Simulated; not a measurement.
Ga2Cu: several calculations on one system

### Vibrations

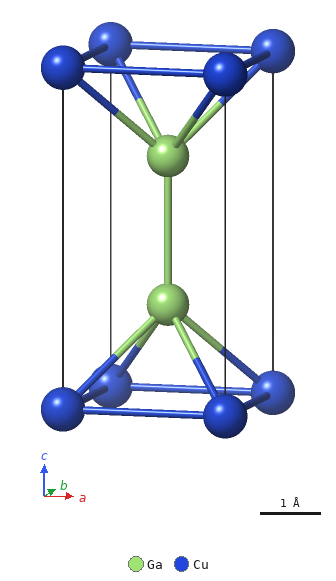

Lattice vibrations of a crystal of Ga$_{2}$Cu at 1.02 times its rest volume, space group P4/mmm (No. 123), at the zone centre. The picture is a ball-and-stick view of the cell of the calculation, seen slightly off an axis.

Computed with an electronic-structure code, DFT PBEsol, scalar-relativistic, plane waves, PAW.

Input
```yaml
crystal:
  lattice:
    - [2.8256322632, 0.0, 0.0]
    - [0.0, 2.8256322632, 0.0]
    - [0.0, 0.0, 5.7702113627]
  atoms:
    - { symbol: Ga, position: [0.5, 0.5, 0.2826350359] }
    - { symbol: Ga, position: [0.5, 0.5, 0.7173649641] }
    - { symbol: Cu, position: [0.0, 0.0, 0.0] }
basis:
  ecutwfc: 420
kpoints:
  mp_grid: { grid: [16, 16, 8] }
hamiltonian:
  xc: pbesol
scf:
  occupations: { method: fermi_dirac, width: 0.15 }
output:
  eigenvalues: true
phonons:
  method: dfpt
  eigenvectors: true
```

Launched with:
```bash
dft run input.yaml --threads 1 --pin off --max-ram 3072MiB --backend cpu --events-out ev --progress --plain --runs-dir out
```

The frequencies depend somewhat on the k-mesh and the smearing.

> Give the spectrum at this point.

The calculation's cell holds 3 atoms, so there are 6 optical modes, in 4 levels. The optical modes span E_g + E_u + A₂u + A₁g. No level is unstable.

```tsv
level	symmetry	frequency (cm⁻¹)	activity
1	E_g	70	Raman-active
2	E_u	143	infrared-active
3	A₂u	184	infrared-active
4	A₁g	230	Raman-active
```

In this calculation the crystal has no gap, so free carriers would screen its infrared response.

The displacement patterns (one member of each degenerate set):

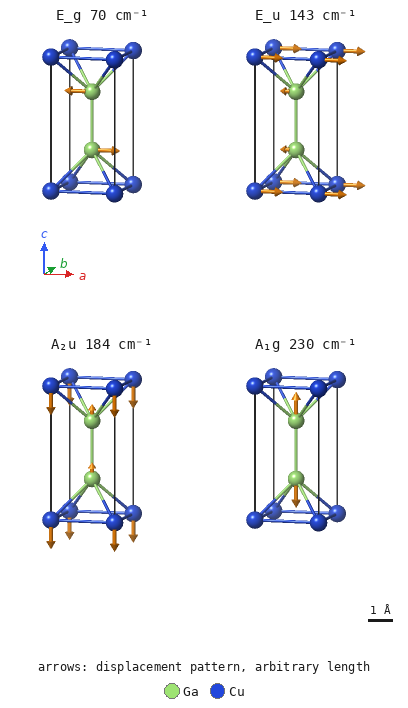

### Softest mode

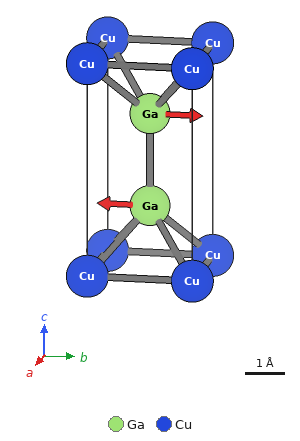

The lowest optical mode of a crystal of Ga2Cu, space group P4/mmm (No. 123), at the zone centre. The red arrows are the displacements of the atoms (eigenvector over the root of the mass), of arbitrary overall length and sign. The picture is a ball-and-stick view of the cell of the calculation, seen slightly off an axis.

Computed with DFT PBEsol, scalar-relativistic, plane waves, PAW.

Input
```yaml
crystal:
  lattice:
    - [2.8035198877, 0.0, 0.0]
    - [0.0, 2.8035198877, 0.0]
    - [0.0, 0.0, 5.7466606065]
  atoms:
    - { symbol: Ga, position: [0.5, 0.5, 0.2834868815] }
    - { symbol: Ga, position: [0.5, 0.5, 0.7165131185] }
    - { symbol: Cu, position: [0.0, 0.0, 0.0] }
basis:
  ecutwfc: 420
kpoints:
  mp_grid: { grid: [16, 16, 8] }
hamiltonian:
  xc: pbesol
scf:
  occupations: { method: fermi_dirac, width: 0.15 }
output:
  eigenvalues: true
phonons:
  method: dfpt
  eigenvectors: true
```

Launched with:
```bash
dft run input.yaml --threads 1 --pin off --max-ram 3072MiB --backend cpu --events-out ev --progress --plain --runs-dir out
```

The frequencies depend somewhat on the k-mesh and the smearing.

Is this crystal at a minimum with respect to the drawn distortion?

Answer. Yes: this softest mode has a real frequency, and so have all others here. That speaks for this wave vector alone: the rest of the zone isn't judged here. This is the E_g mode (doubly degenerate; one member of the set is drawn) at 8.9 meV, the lowest optical level, Raman-active by symmetry. The Cu atoms stay at rest; atoms of one kind move against one another, with no net shift of their sublattice.

### Softest mode

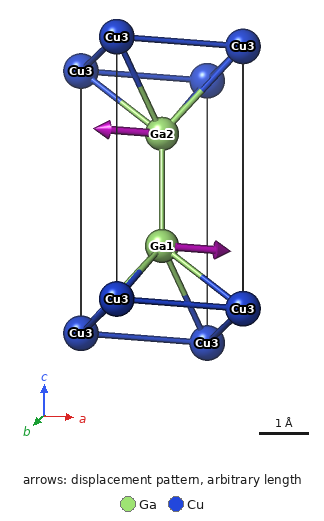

The lowest optical mode of solid Ga2Cu relaxed at 8 GPa, space group P4/mmm (No. 123), at the zone centre. Displacements are drawn as purple arrows; their common scale and sign are arbitrary. Style: ball-and-stick. Shown: the cell of the calculation, from a free direction.

Theory: DFT PBEsol, scalar-relativistic, plane waves, PAW. (plane-wave cutoff 420 eV; k-point mesh 16 × 16 × 8; occupations fermi dirac; smearing width 0.15 eV; target pressure 8 GPa; no spin polarisation)

The frequencies depend somewhat on the k-mesh and the smearing.

Question: Is the structure stable against all modes at this point?

Answer: Yes: this softest mode has a real frequency, and so have all others here. That speaks for this wave vector alone: the rest of the zone isn't judged here. This is the E_g mode (doubly degenerate; one member of the set is drawn) at 79 cm⁻¹, the lowest optical level, Raman-active by symmetry. The Cu atoms stay at rest; atoms of one kind move against one another, with no net shift of their sublattice.

Run times: 3 timed runs behind this (PBEsol phonon) took 3.2 to 3.9 min of wall time each, on one thread of Arm Neoverse V2. The hosts were shared, and the program was a development build.
